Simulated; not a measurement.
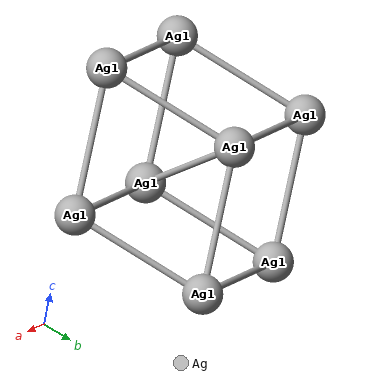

The system is Ag (Im-3m, No. 229; 1 atom in the cell); the picture shows the reference structure. The cell is strained homogeneously, by one strain along x and y and another along z, with fractional coordinates fixed (x, y and z along the cube axes). Coordinates scanned: (1) strain along x and y; (2) strain along z. Grid: 5 × 5 points. Points are written as (first, second). Energies: meV/atom, counted from the lowest grid point. The reference cell is the one listed in the database, not relaxed at this level. Computed with an electronic-structure code, DFT PBEsol, scalar-relativistic, plane waves, PAW. Settings: cutoff 420 eV, k-mesh 20×20×20, gaussian smearing 0.15 eV, no spin polarisation.

Its coordinates:

```
CELL_PARAMETERS angstrom
-1.65565 1.65565 1.65565
1.65565 -1.65565 1.65565
1.65565 1.65565 -1.65565
ATOMIC_POSITIONS crystal
Ag 0.00000 0.00000 0.00000
```

Range: strain along x and y from −8 to 8 %; strain along z from −8 to 8 %.

Q: What will the energy surface look like?

A: The lowest grid point is at (−8 %, 8 %). It lies at the edge of the scanned range, so the true minimum may lie outside. Some other grid points that lie below all their computed neighbours, which need not make them true minima: (−4 %, 0 %) (13 meV/atom higher). The energy also falls towards the edge at (0 %, −8 %) (12 meV/atom above the lowest), where a further well may lie outside the range. The highest grid point, (8 %, 8 %), lies 411 meV/atom above the lowest.

```tsv
strain along z ↓, strain along x and y →	−8	−4	0	4	8
8	0	37	132	262	411
4	19	18	86	197	334
0	61	13	49	136	258
−4	129	27	21	82	186
−8	232	62	12	41	121
```

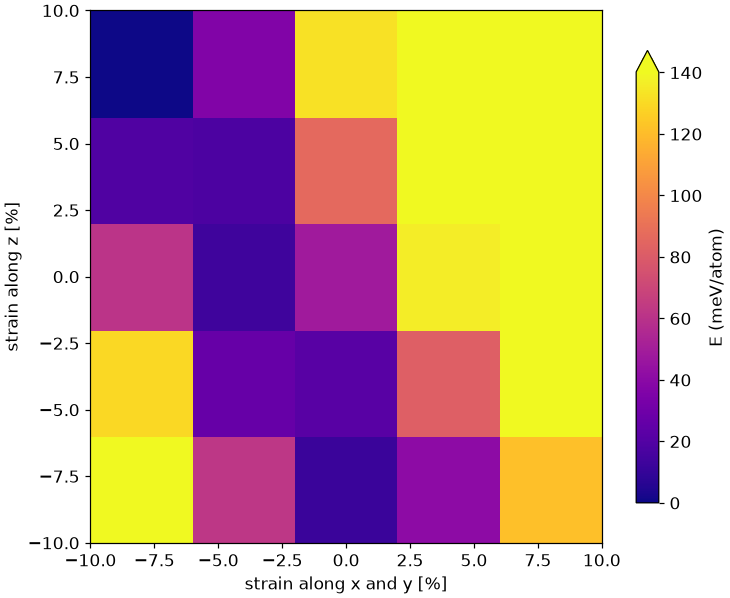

Drawn: one coloured cell a grid point, one colour for all values above the top of the scale.
